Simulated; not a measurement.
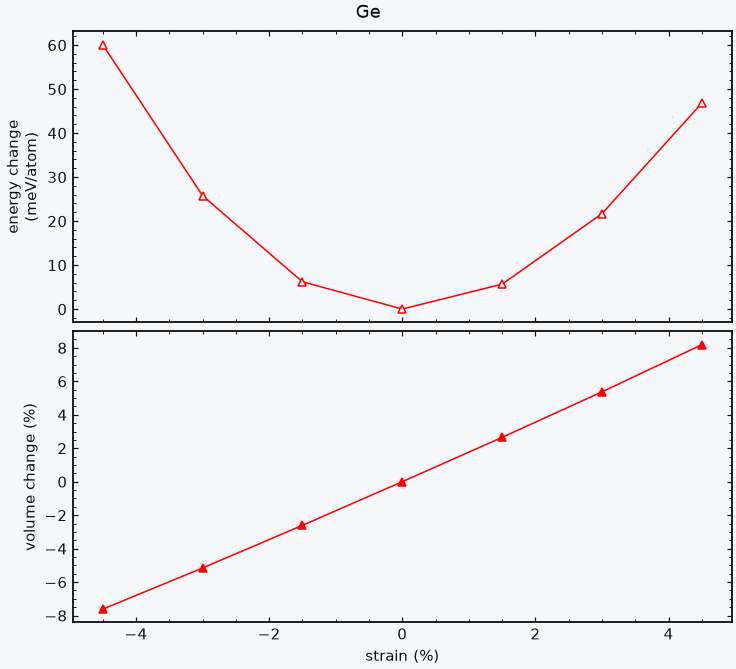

How it was computed, with an electronic-structure code: energy, stress and cell of a relaxed crystal along a series of strains, atoms and what the cell freedom names relaxed within the symmetry; plane waves with PAW datasets, Γ-centred k mesh; energies extrapolated to zero smearing. Level: r2SCAN, no spin polarisation.

wave cutoff 500 eV; k mesh 12×12×6; occupations Gaussian; smearing width 0.01 eV; strain kind biaxial in the ab plane; cell freedom length and tilt of c free.

Cell as given: a = 3.996 Å, b = 3.996 Å, c = 6.603 Å, α = 90.00°, β = 90.00°, γ = 120.00°; 4 atoms.

**Figure.** Energy change and volume change against strain for Ge, space group P6_3/mmc (No. 194).

The energy rises on both sides of the starting structure, which is therefore the lowest of these points. The energy change is 60.11 meV/atom at strain −4.5 % and 46.82 meV/atom at 4.5 %; the lowest computed point is at strain 0.0 % (0.00 meV/atom), in a single well. The volume change rises from −7.62 % at strain −4.5 % to 8.19 % at 4.5 %.

Keep in mind: a crossing between the sampled k points may be missed; narrow smearing for a metal.

One of the inputs:
```
crystal:
  lattice:
    - [3.995648702, 0.0, 0.0]
    - [-1.997824351, 3.4603332805, 0.0]
    - [0.0, 0.0, 6.602710957]
  atoms:
    - { symbol: Ge, position: [0.6666666667, 0.3333333333, 0.0629814339] }
    - { symbol: Ge, position: [0.3333333333, 0.6666666667, 0.5629814339] }
    - { symbol: Ge, position: [0.6666666667, 0.3333333333, 0.4370185661] }
    - { symbol: Ge, position: [0.3333333333, 0.6666666667, 0.9370185661] }
basis:
  ecutwfc: 500
kpoints:
  mp_grid: { grid: [12, 12, 6] }
hamiltonian:
  xc: r2scan
scf:
  occupations: { method: gaussian, width: 0.01 }
output:
  forces: true
  stress: true
  eigenvalues: true
```

Command:
```bash
dft run input.yaml --threads 1 --pin off --max-ram 2560MiB --backend cpu --events-out ev --progress --plain --runs-dir out
```

Wall times with 4 atoms in the input: r2SCAN single point, 46 s on one thread of Intel Xeon at 2.5 GHz (Skylake/Cascade Lake); r2SCAN cell relaxation (6 runs), 3.3 to 3.9 min each on one thread of AMD EPYC (Zen 3). The times give a sense of scale, and aren't a controlled comparison. The hosts were shared, and the program was a development build.
